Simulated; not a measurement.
Si48F (cell charge −1, with a compensating background) (cell with a defect)

The calculation's input:

```
crystal:
  lattice:
    - [7.7025612697, 1.0e-10, -6.3650227274]
    - [-3.8512806348, -6.6706137338, -6.3650227274]
    - [-3.8512806349, 6.6706137337, -6.3650227274]
  atoms:
    - { symbol: Si, position: [0.1450646579, 0.479149819, 0.3121848892] }
    - { symbol: Si, position: [0.3122130854, 0.6455016785, 0.9789170066] }
    - { symbol: Si, position: [0.9789170066, 0.3122130854, 0.6455016785] }
    - { symbol: Si, position: [0.8129574378, 0.6455177968, 0.4785061467] }
    - { symbol: Si, position: [0.479149819, 0.3121848892, 0.1450646579] }
    - { symbol: Si, position: [0.6455177968, 0.4785061467, 0.8129574378] }
    - { symbol: Si, position: [0.3121848892, 0.1450646579, 0.479149819] }
    - { symbol: Si, position: [0.9785221624, 0.8125452572, 0.1442905872] }
    - { symbol: Si, position: [0.1442905872, 0.9785221624, 0.8125452572] }
    - { symbol: Si, position: [0.6455016785, 0.9789170066, 0.3122130854] }
    - { symbol: Si, position: [0.8125452572, 0.1442905872, 0.9785221624] }
    - { symbol: Si, position: [0.4785061467, 0.8129574378, 0.6455177968] }
    - { symbol: Si, position: [0.1458278491, 0.3127782347, 0.9790305549] }
    - { symbol: Si, position: [0.3125544313, 0.4789501912, 0.6454110772] }
    - { symbol: Si, position: [0.9790305549, 0.1458278491, 0.3127782347] }
    - { symbol: Si, position: [0.8115130377, 0.479758771, 0.1446624894] }
    - { symbol: Si, position: [0.479758771, 0.1446624894, 0.8115130377] }
    - { symbol: Si, position: [0.6454110772, 0.3125544313, 0.4789501912] }
    - { symbol: Si, position: [0.3127782347, 0.9790305549, 0.1458278491] }
    - { symbol: Si, position: [0.9786956654, 0.6444143305, 0.8116392502] }
    - { symbol: Si, position: [0.1446624894, 0.8115130377, 0.479758771] }
    - { symbol: Si, position: [0.6444143305, 0.8116392502, 0.9786956654] }
    - { symbol: Si, position: [0.8116392502, 0.9786956654, 0.6444143305] }
    - { symbol: Si, position: [0.4789501912, 0.6454110772, 0.3125544313] }
    - { symbol: Si, position: [0.0203758955, 0.3548271866, 0.1878155366] }
    - { symbol: Si, position: [0.1878316548, 0.5211202479, 0.8544163267] }
    - { symbol: Si, position: [0.8544163267, 0.1878316548, 0.5211202479] }
    - { symbol: Si, position: [0.6882686755, 0.5211484441, 0.3541835143] }
    - { symbol: Si, position: [0.3548271866, 0.1878155366, 0.0203758955] }
    - { symbol: Si, position: [0.5211484441, 0.3541835143, 0.6882686755] }
    - { symbol: Si, position: [0.1878155366, 0.0203758955, 0.3548271866] }
    - { symbol: Si, position: [0.8548111709, 0.6890427461, 0.0207880761] }
    - { symbol: Si, position: [0.0207880761, 0.8548111709, 0.6890427461] }
    - { symbol: Si, position: [0.5211202479, 0.8544163267, 0.1878316548] }
    - { symbol: Si, position: [0.6890427461, 0.0207880761, 0.8548111709] }
    - { symbol: Si, position: [0.3541835143, 0.6882686755, 0.5211484441] }
    - { symbol: Si, position: [0.0216940831, 0.1889190029, 0.8546376679] }
    - { symbol: Si, position: [0.1879222561, 0.3543831421, 0.520778902] }
    - { symbol: Si, position: [0.8546376679, 0.0216940831, 0.1889190029] }
    - { symbol: Si, position: [0.6886708439, 0.3535745624, 0.0218202956] }
    - { symbol: Si, position: [0.3535745624, 0.0218202956, 0.6886708439] }
    - { symbol: Si, position: [0.520778902, 0.1879222561, 0.3543831421] }
    - { symbol: Si, position: [0.1889190029, 0.8546376679, 0.0216940831] }
    - { symbol: Si, position: [0.8543027784, 0.5205550986, 0.6875054843] }
    - { symbol: Si, position: [0.0218202956, 0.6886708439, 0.3535745624] }
    - { symbol: Si, position: [0.5205550986, 0.6875054843, 0.8543027784] }
    - { symbol: Si, position: [0.6875054843, 0.8543027784, 0.5205550986] }
    - { symbol: Si, position: [0.3543831421, 0.520778902, 0.1879222561] }
    - { symbol: F, position: [0.9166666667, 0.9166666667, 0.9166666667] }
  host:
    lattice:
      - [3.8512806348, 0.0, 0.0]
      - [-1.9256403174, 3.3353068669, 0.0]
      - [0.0, 0.0, 6.3650227274]
    atoms:
      - { symbol: Si, position: [0.3333333333, 0.6666666667, 0.0629309403] }
      - { symbol: Si, position: [0.6666666667, 0.3333333333, 0.5629309403] }
      - { symbol: Si, position: [0.3333333333, 0.6666666667, 0.4370690597] }
      - { symbol: Si, position: [0.6666666667, 0.3333333333, 0.9370690597] }
total_charge: -1
basis:
  ecutwfc: 420
  xc_grid: 2
kpoints:
  mp_grid: { grid: [3, 3, 3], shift: [0.0, 0.0, 0.0] }
hamiltonian:
  xc: pbe
scf:
  occupations: { method: gaussian, width: 0.02 }
output:
  forces: true
  stress: false
  eigenvalues: true
  charged_corrections:
    defect_position: [0.91666667, 0.91666667, 0.91666667]
    epsilon: [[12.6179, 0.0, 0.0], [0.0, 12.6179, 0.0], [0.0, 0.0, 13.7065]]
  write_density: true
  write_potential: true
  elf: true
  volumetric_format: npy
relax:
  adjacent_minimum: "off"
  f_tol: 0.025
  max_steps: 45
```

Launched as:

```sh
dft run input.yaml --threads 4 --pin off --max-ram 8192MiB --backend cpu --events-out ev --progress --plain --runs-dir out
```

All numbers below come from DFT PBE, scalar-relativistic, plane waves, PAW.

The density is the valence pseudo-density of a PAW calculation; it isn't the true density close to the nuclei.

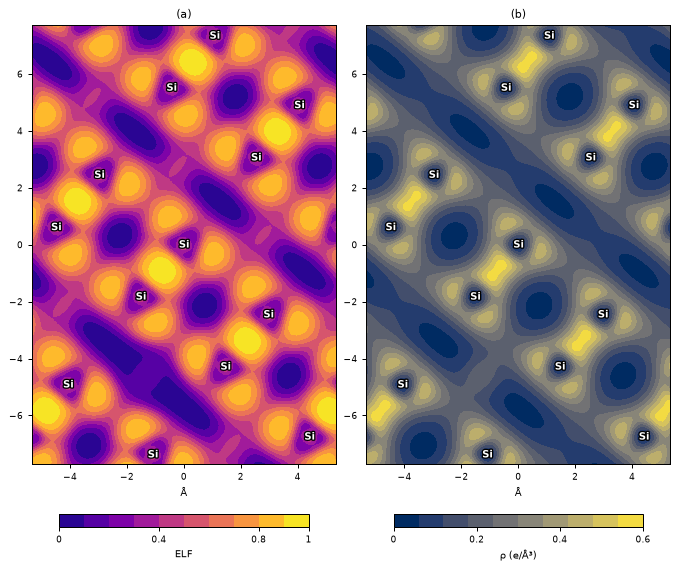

Figure 1. (a) ELF; (b) valence electron density on the (11̄0) plane of the calculation cell.

> Describe what can be read from this map.

The plane passes through Si nuclei. Si–Si (2.38 Å): the density is about 0.55 e/Å³ at the midpoint; the ELF peaks at about 0.95 between the atoms, as expected for a covalent bond. Between the atoms the lowest density in this plane is 0.04 e/Å³.

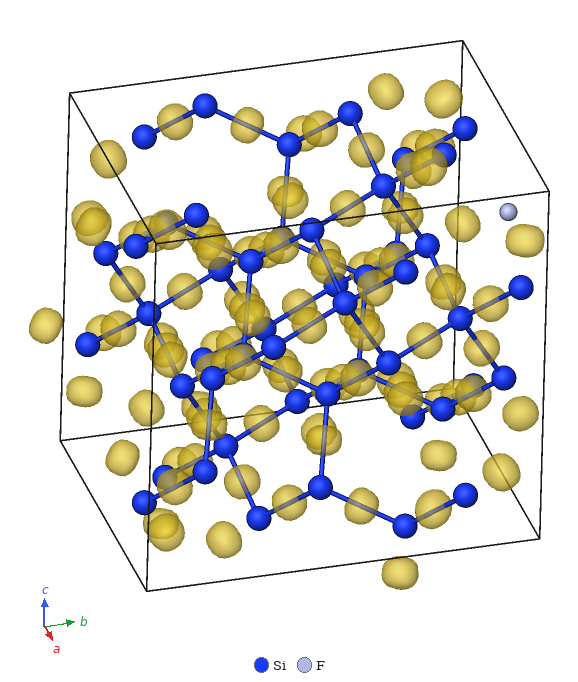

Figure 2. Isosurface of the electron localisation function at 0.9 (yellow), seen at an oblique angle. Only the valence region is drawn (cores and ρ < 0.01 e/Å³ removed). Sticks mark near contacts.

> Describe the localisation domains.

The ELF exceeds this value in 96 regions between bonded Si–Si atoms (shared pairs), counted in one cell of 49 atoms. Any copies at cell faces, edges or corners count once. Along the contacts the grid gives the following. Si–Si (2.36 Å): the ELF peaks at about 0.95 between the atoms (a shared electron pair). Si–F (2.51 Å): the ELF is about 0.15 at the midpoint: no localised pair shows between them.

> Metal or insulator at this level of theory?

It is gapped, with a Kohn–Sham gap of 0.43 eV on the k-point mesh (the band edges may lie off the mesh, which would make the gap smaller).

A run of the PBE relaxation behind this (49 atoms in its input) took 2.5 min of wall time on 4 threads of Arm Neoverse N1, with a peak memory of 3 GiB. The machine was shared, so the time is rough. The program was a development build.
